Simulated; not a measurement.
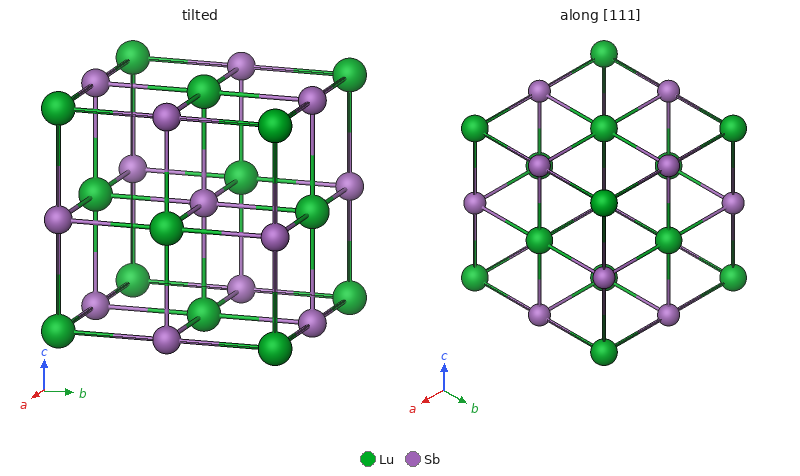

Ball-and-stick drawing of the structure, looking slightly off an axis and along [111]. The wireframe shows the conventional unit cell. Cell: a = 6.079 Å, b = 6.079 Å, c = 6.079 Å, α = 90.00°, β = 90.00°, γ = 90.00°.

Description:

This is LuSb. Space group: Fm-3m (No. 225). Lattice: face-centred cubic. Prototype: rock salt (NaCl type). Atoms per cell: 8 (4 Lu, 4 Sb). Around each Lu lie six Sb in an octahedral arrangement at about 3.0 Å. The coordination shell of Sb holds six Lu in an octahedral arrangement at about 3.0 Å. The bonds build a three-dimensional framework.

It derives from a structure listed in the Materials Project. Earlier steps of the study may have refined or changed the cell and positions. It was the input of a calculation with the program.

Run time: the PBE single point behind this (2 atoms in its input) took 1.1 s of wall time on one thread of Intel Xeon 6975P-C (Granite Rapids), with a peak memory of 0.5 GiB. The host was shared, and the program was a development build.
